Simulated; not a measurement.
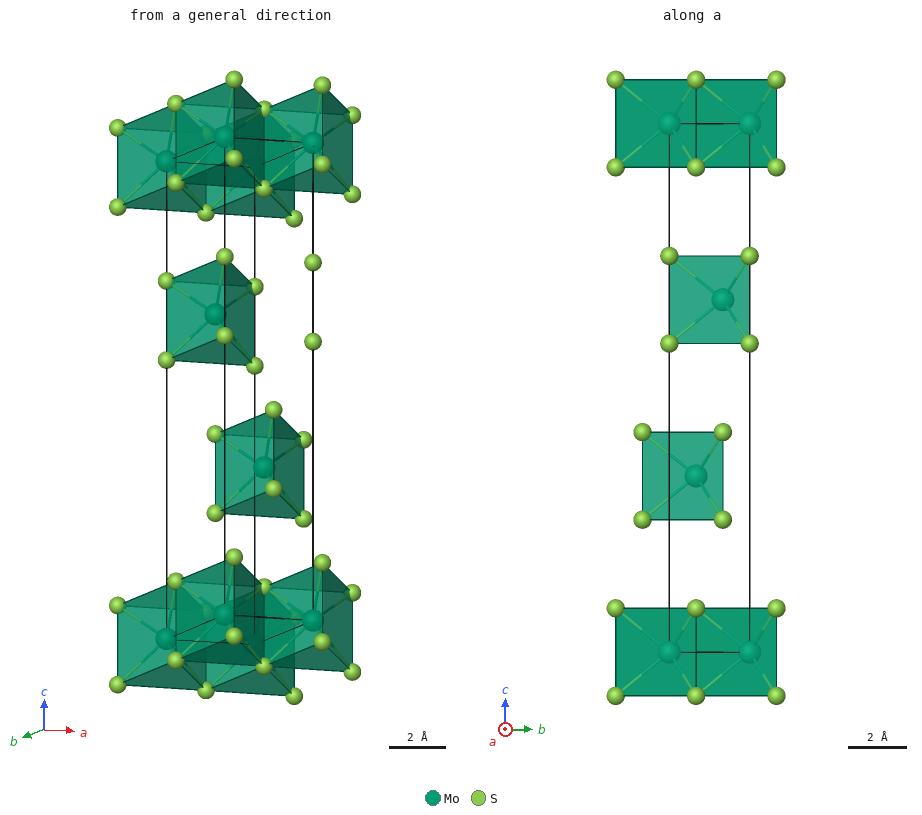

A polyhedral picture of a crystal structure, seen from a general direction and along the a axis. One conventional unit cell is framed, with atoms on its boundary repeated. Some atoms of the next cells are drawn as well.

The composition is MoS$_{2}$.

Q: Describe the environment of the Mo atoms.

A: Six S in a trigonal prismatic arrangement at about 2.4 Å. Some metal-metal contacts may not be counted.

Q: Give the coordination environment of S.

A: Three Mo in a trigonal pyramidal arrangement at about 2.4 Å.

Q: In how many dimensions do the bonds extend?

A: The contacts within bonding distance build MoS2 layers parallel to (001).

Q: Name the polyhedra and say how they connect.

A: The polyhedra are MoS6 trigonal prisms; they share edges.

The cell started as a structure listed in the Materials Project. It was relaxed with the program, DFT PBEsol, scalar-relativistic, plane waves, PAW under a constraint or pressure on the cell, so some stress remains.

At this level of theory the cell isn't at rest (stretched, at -5 GPa), so its distances can differ from those at equilibrium, the more so the softer the solid.

Cost: the PBEsol cell relaxation behind this (9 atoms in its input) took 3 min of wall time on one thread of Intel Xeon Platinum 8259CL (Skylake/Cascade Lake), with a peak memory of 0.59 GiB. The host was shared with other jobs. The program was a development build.
